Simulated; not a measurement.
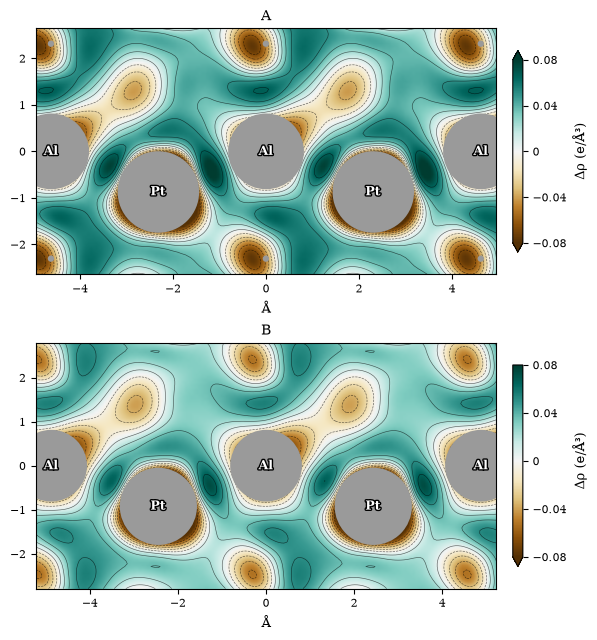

AlPt: deformation density on the (010) plane of the conventional cell at two volumes, with the same fractional coordinates and one colour scale. Grey discs cover the cores.

Space group P2_13. The cell comes from a database of computed structures, not from a measurement.

All numbers below come from DFT PBE, scalar-relativistic, plane waves, PAW.

> How do the two volumes compare, and how does the bonding charge respond?

B is the larger cell: A has 85 % of the volume of B.
- From B to A, Al–Pt goes from 2.60 to 2.47 Å, and Δρ at its midpoint from +0.06 to +0.07 e/Å³.
- The pressure is 4 GPa in B and 53 GPa in A.
- The rearranged charge is 0.25 e an atom in B and 0.26 e in A.

Time and hardware: of two timed runs behind this (inputs of 8 atoms), the shorter needed 53 s of wall time and the longer 58 s, on 2 threads of Arm Neoverse V2. The hosts were shared, so the times are rough. The program was a development build.
